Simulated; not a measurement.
PbI2: single-point calculation

PbI2 (P-3m1, 3 atoms in the cell), computed with DFT r2SCAN, scalar-relativistic, plane waves, PAW, no spin polarisation.

The structure derives from an entry of the Crystallography Open Database. It belongs to a series of runs on one base structure; here: functional r2SCAN, a random strain and shift of atoms within the space group. Figures and captions count atoms from 1; the log counts them from 0 in places.

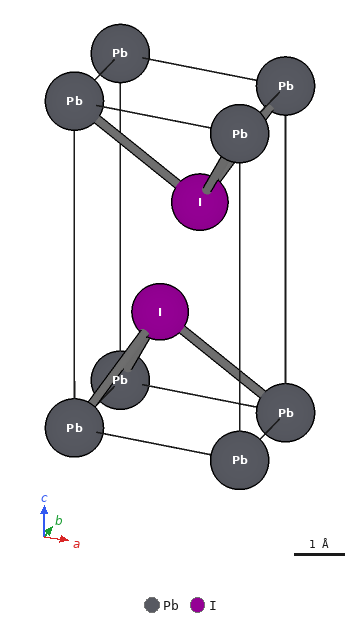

**Figure 1.** The structure as given in the input (ball-and-stick view of the cell of the calculation, seen slightly off an axis). Near neighbours in the crystal (not all of them lie inside the picture): Pb has 6 I at 3.24 Å; I has 3 Pb at 3.24 Å.

**Results in brief**

| quantity | value |
| --- | --- |
| outcome | converged |
| space group (tolerance 0.01 Å) | P-3m1 (164) |
| electrons treated | 48 |
| free energy | −26979.0453 eV |
| Fermi energy | 7.427 eV |
| gap on the k-point mesh | 2.38 eV |
| pressure | 1.72 GPa |
| largest force (length of the vector) | 0.440 eV/Å |
| hardware | 1 thread of an x86-64 CPU, shared host |
| wall time | 17 s |
| peak memory | 0.85 GiB |

**Notes**

Spin–orbit coupling is left out, which matters for Pb.

**The input**
```yaml
crystal:
  lattice:
    - [4.4653138693, 0.0, 0.0]
    - [-2.2326569346, 3.8670752466, 0.0]
    - [0.0, 0.0, 6.73496787]
  atoms:
    - { symbol: Pb, position: [0.0, 0.0, 0.0] }
    - { symbol: I, position: [0.3333333333, 0.6666666667, 0.2913310493] }
    - { symbol: I, position: [0.6666666667, 0.3333333333, 0.7086689507] }
basis:
  ecutwfc: 500
kpoints:
  mp_grid: { grid: [9, 9, 4] }
hamiltonian:
  xc: r2scan
scf:
  occupations: { method: gaussian, width: 0.02 }
output:
  forces: true
  stress: true
  eigenvalues: true
  populations: true
```

Launched with:
```bash
dft run input.yaml --threads 1 --pin off --max-ram 1331MiB --backend cpu --events-out ev --progress --plain --runs-dir out
```

**Log**
```
Engine: dft, x86_64-unknown-linux-gnu
Pseudopotentials: kind: paw
Pseudopotential: Pb, paw, valence charge 14, recommended cutoff 500 eV (meta_gga), Pb.paw
Pseudopotential: I, paw, valence charge 17, recommended cutoff 500 eV (meta_gga), I.paw
Functional definition: r2SCAN
  parameter k0 = 0.174
  parameter k1 = 0.065
  parameter a1 = 4.9479
  exchange = r2scan_x(k0 = k0, k1 = k1, a1 = a1)
  correlation = r2scan_c
Crystal: 3 atoms, lattice volume = 116.297 Å³
Basis set: ecut = 500 eV, 2971 PW (Γ), exchange–correlation on 144×144×200 points (64 copies of the dense FFT grid, shifted against one another)
Bands: 29, of which v1, the nominal top of the filled ones, is band 24 counted from 1 (23 counted from 0)
Symmetry: 12 space group operations
Space group: P-3m1 (ITA 164), of the structure as read, at distance tolerance 4.9e-5 Å
k-points: 43 of 324
Non-local potential: Pb, projectors of the file, l = 0: 2, l = 1: 2, l = 2: 2, l = 3: 2
Non-local potential: I, projectors of the file, l = 0: 2, l = 1: 2, l = 2: 2, l = 3: 2
PAW form: soft (Blöchl's): semilocal exchange-correlation on the pseudo side does not see the compensation charge
PAW frozen core: Pb, regenerated for the run's functional (the file was generated under x = pbe(κ = 0.804, μ = 0.2195149727645171), c = pbe(β = 0.06672455060314922))
PAW frozen core: I, regenerated for the run's functional (the file was generated under x = pbe(κ = 0.804, μ = 0.2195149727645171), c = pbe(β = 0.06672455060314922))
PAW one-centre angular grid: Pb, 590 points (default); XC on 160 Gauss nodes
PAW one-centre angular grid: I, 590 points (default); XC on 160 Gauss nodes
Initial density: superposition of atomic densities (neutral atoms: chi_scale 0, normalization atom), corrected by the library's trained network
Initial wavefunctions: pseudopotential atomic-orbital guess
Functional: x = r2scan, c = r2scan; τ floored in thin density (d = 2e-4 eV/Å³)
SCF iter   1: F=—  HF=-26979.042286 eV  |F-HF|=—  |Δ(HF+E_count)|=         —  Δρ=3.93e-3  dr2=1.54e-2  dr2_τ=2.48e-3  ethr=1.77e-3  ⟨swp⟩=9.1  Hψ=6608  notcnv=0
preconditioner: auto → Resta (q_TF=auto, 2.354 Å⁻¹)  ε∞=2.7  [insulator: Δε(μ)=2.360 eV  Ē_g=14.140 eV  σ=0.020 eV  W_gap=1.00  n_scr=22 (ndim 8)  ℏωp=18.2 eV  f_vac=0.061  D(μ)=0.00/eV (n_scr^D=0)  ε∞_Penn≈2.7]
SCF iter   2: F=—  HF=-26979.045285 eV  |F-HF|=—  |Δ(HF+E_count)|=   3.00e-3  Δρ=1.70e-3  dr2=3.18e-3  dr2_τ=9.39e-5  ethr=3.21e-5  ⟨swp⟩=2.8  Hψ=2464  notcnv=0  defer=43
SCF iter   3: F=—  HF=-26979.045256 eV  |F-HF|=—  |Δ(HF+E_count)|=   2.97e-5  Δρ=3.98e-4  dr2=1.87e-4  dr2_τ=1.45e-5  ethr=6.62e-6  ⟨swp⟩=2.0  Hψ=2409  notcnv=0  defer=43
SCF iter   4: F=—  HF=-26979.045321 eV  |F-HF|=—  |Δ(HF+E_count)|=   6.57e-5  Δρ=1.60e-4  dr2=2.58e-5  dr2_τ=8.88e-7  ethr=3.89e-7  ⟨swp⟩=3.0  Hψ=2380  notcnv=0  defer=43
SCF iter   5: F=—  HF=-26979.045341 eV  |F-HF|=—  |Δ(HF+E_count)|=   1.92e-5  Δρ=5.01e-5  dr2=2.89e-6  dr2_τ=1.09e-7  ethr=5.38e-8  ⟨swp⟩=3.0  Hψ=2236  notcnv=0  defer=43
SCF iter   6: F=—  HF=-26979.045342 eV  |F-HF|=—  |Δ(HF+E_count)|=   1.52e-6  Δρ=1.29e-5  dr2=1.54e-7  dr2_τ=8.86e-9  ethr=6.02e-9  ⟨swp⟩=3.0  Hψ=2302  notcnv=0  defer=43
SCF iter   7: F=-26979.045342 eV  HF=-26979.045342 eV  |F-HF|=8.86e-9  |Δ(HF+E_count)|=   1.12e-7  Δρ=2.74e-6  dr2=8.09e-9  dr2_τ=3.71e-10  ethr=2.08e-10  ⟨swp⟩=11.0  Hψ=6152  notcnv=0
SCF 1 converged in 7 iterations: F = -26979.045342 eV  dr2 = 8.09e-9
  greatest PAW one-centre occupation: 0.999 electrons in one spin orbital (limit 2), on the I atom at site 2 (counted from 0), in its partial waves of l = 2
```

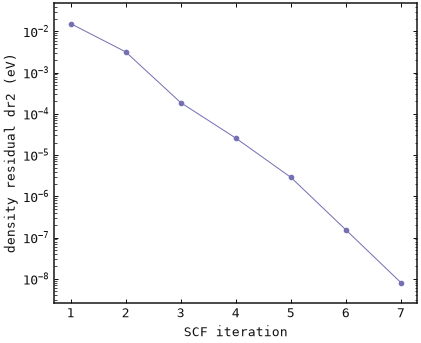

**Figure 2.** Convergence of the self-consistent field: density residual dr2 against the SCF iteration. The residual falls at every step.

```
SCF converged after 7 iterations
Free energy (F): -26979.045342 eV
Harris-Foulkes:  -26979.045342 eV  (|F-HF|=8.86e-9)
Internal energy: -26979.045342 eV  (E = F + TS)
E sigma→0 (E₀):  -26979.045342 eV
Fermi energy:    7.427033 eV
--- Per-component energies (eV) ---
  E_band       = -867.363081
  E_kinetic    = 663.731582
  E_local      = -5122.602570  (includes V_loc(G=0)·N_el)
  E_nonlocal   = 168.846573
  E_hartree    = 2506.187420
  E_xc         = -450.888457
  E_vxc        = -425.003812  (∫ρ·V_xc dr)
  E_paw        = -20107.079159  (= ΣΔE_a)
  E_vpaw       = -1191.452406  (= ΣTr[D̂ρ^β])
  E_aug_tail   = -0.000031  (compensation charges beyond the density's cutoff)
  E_vtau       = 26.742713  (kinetic-family band-sum trace: ∫τ·v_τ [+ j·A + Jᵃ·Aᵃ] dr)
  E_ewald      = -4638.352309
  E_core_change = 1.111608  (= ΣΔE_core)
  E_smearing   = -0.000000  (= −TS)
  E_closure    = -0.000000  (closes the sum)
  Σ components = -26979.045342   (vs F -26979.045342, Δ=0.00e0)
--- Forces (eV/Å), atoms counted from 1 ---
  atom   1  Pb     0.00000000     0.00000000     0.00000000
  atom   2  I     -0.00000000     0.00000000    -0.44005024
  atom   3  I     -0.00000000    -0.00000000     0.44005024
  max |Σ_I F_I| component: 1.11e-16 eV/Å
--- Stress (GPa, compression-positive) ---
        1.705283       0.000000      -0.000000
        0.000000       1.705283      -0.000000
       -0.000000      -0.000000       1.757318
  P = ⅓ Tr σ = 1.7226 GPa (17.226 kbar)
--- Band table (eV; the first three rows and the last of 43) ---
  k-point 0: bands = ["-39.0333", "-39.0331", "-39.0313", "-39.0313", "-39.0295", "-39.0295", "-39.0151", "-39.0151", "-39.0150", "-39.0150", "-10.9496", "-10.9496", "-10.9285", "-10.9230", "-10.9230", "-6.9539", "-5.9546", "-1.4606", "4.5913", "4.7930", "4.7930", "4.9446", "4.9446", "5.0895", "9.0255", "9.6596", "9.6596", "13.2989", "13.4987"]
  k-point 1: bands = ["-39.0333", "-39.0331", "-39.0312", "-39.0312", "-39.0296", "-39.0296", "-39.0151", "-39.0151", "-39.0150", "-39.0150", "-10.9496", "-10.9496", "-10.9284", "-10.9230", "-10.9230", "-6.8367", "-6.1410", "-1.2588", "3.8333", "4.6715", "4.6715", "5.1037", "5.1037", "5.8121", "8.8327", "9.4968", "9.4968", "12.5729", "13.8875"]
  k-point 2: bands = ["-39.0334", "-39.0331", "-39.0312", "-39.0312", "-39.0296", "-39.0296", "-39.0151", "-39.0151", "-39.0150", "-39.0150", "-10.9496", "-10.9496", "-10.9283", "-10.9230", "-10.9230", "-6.5278", "-6.5150", "-1.0456", "3.3838", "4.6077", "4.6077", "5.2068", "5.2068", "6.2393", "8.6148", "9.3442", "9.3442", "12.2493", "13.5939"]
  k-point 42: bands = ["-39.0332", "-39.0332", "-39.0314", "-39.0303", "-39.0303", "-39.0295", "-39.0151", "-39.0148", "-39.0148", "-39.0147", "-10.9632", "-10.9632", "-10.9263", "-10.9263", "-10.9129", "-5.9557", "-5.9557", "-1.7475", "2.5189", "2.5189", "2.7984", "5.1870", "5.1870", "5.8260", "9.1403", "9.1403", "10.0671", "13.4530", "14.2779"]
--- Löwdin populations: 3 sites ---
  site symbol       q [e]
     0     Pb     13.5717
     1      I     17.1703
     2      I     17.1703
  spilling = 0.001827 (of n_electrons = 48.000000)
```

**File populations.tsv**
```
# site	symbol	l	j	q
# orbitals = lowdin
# n_electrons = 48.000000
# spilling = 0.001827
0	Pb	0_6S	-	1.991180
0	Pb	1_6P	-	1.581090
0	Pb	2_5D	-	9.999386
1	I	0_5S	-	1.924312
1	I	1_5P	-	5.246718
1	I	2_4D	-	9.999288
2	I	0_5S	-	1.924312
2	I	1_5P	-	5.246718
2	I	2_4D	-	9.999288
```

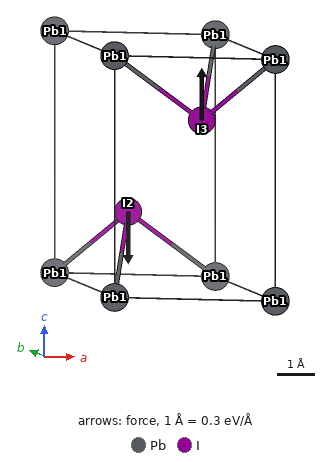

**Figure 3.** Forces on the atoms as black arrows (ball-and-stick view of the cell of the calculation, seen slightly off an axis; atoms are numbered from 1 in the order of the input). The largest act on I2, I3 (0.44 eV/Å). The geometry is not a stationary point of this energy.

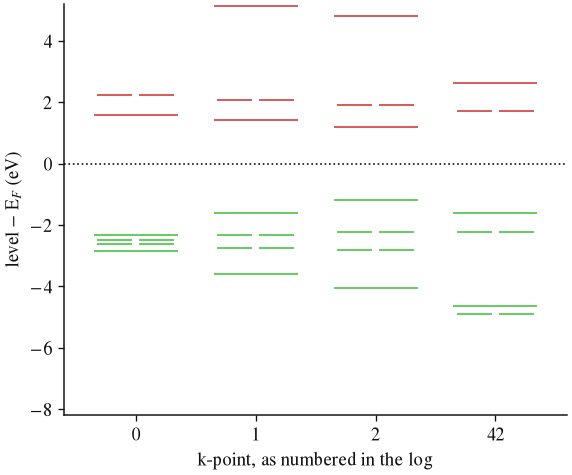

**Figure 4.** Kohn–Sham levels near the Fermi level (dotted) at the few k-points that the log prints; levels within 0.02 eV of each other stand side by side. Among these points the highest filled and lowest empty levels are 2.38 eV apart, which is the gap on the mesh.
